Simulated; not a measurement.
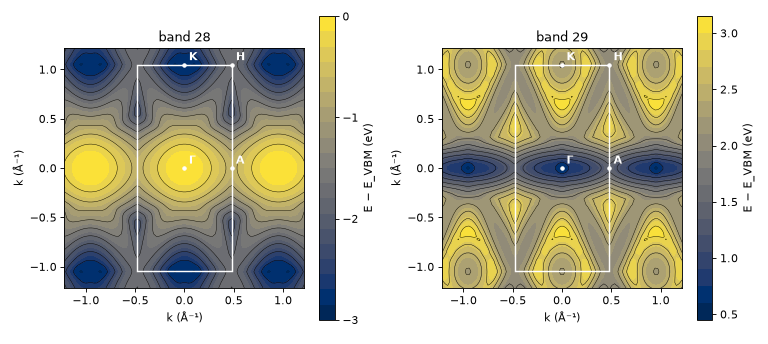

Two bands of GaAs in space group P6_3mc over the plane through Γ, A and K: the highest mostly filled and the lowest mostly empty one.

These are results of DFT PBE, scalar-relativistic, plane waves, PAW; levels and slopes on a dense k mesh at the converged density, not measurements. No spin polarisation. The levels come from a k mesh of 30×30×16 points. Cell and positions as given, without relaxation. The cell comes from a database of computed structures, not from a measurement.

### Give both levels and their distance at the named points.

```csv
point,lower band (eV),upper band (eV),distance (eV)
Γ,0.00,0.47,0.47
A,−0.71,1.44,2.15
K,−2.82,2.23,5.05
H,−1.75,2.05,3.80
```

### Where are the band edges of the whole zone?

The valence band has one maximum at Γ, two bands meeting there, with masses of 0.031 and 0.86 mₑ along x, 0.031 and 0.86 mₑ along y and 0.82 mₑ along z; the conduction band has one minimum at Γ, mass 0.033 mₑ in all directions. The gap is direct, 0.47 eV at this level of theory, which underestimates gaps and can reorder valleys that lie close.

Spin-orbit coupling, left out here, can split bands that meet at an edge and change their masses.

Timing: the run behind this (4 atoms in its input) needed 2.9 min of wall time on one thread of Arm Neoverse V2, with a peak memory of 1.2 GiB. Command: `dft run input.yaml --threads 1 --pin off --max-ram 3072MiB --backend cpu --events-out ev --progress --plain --runs-dir out`. The host was shared, and the program was a development build.
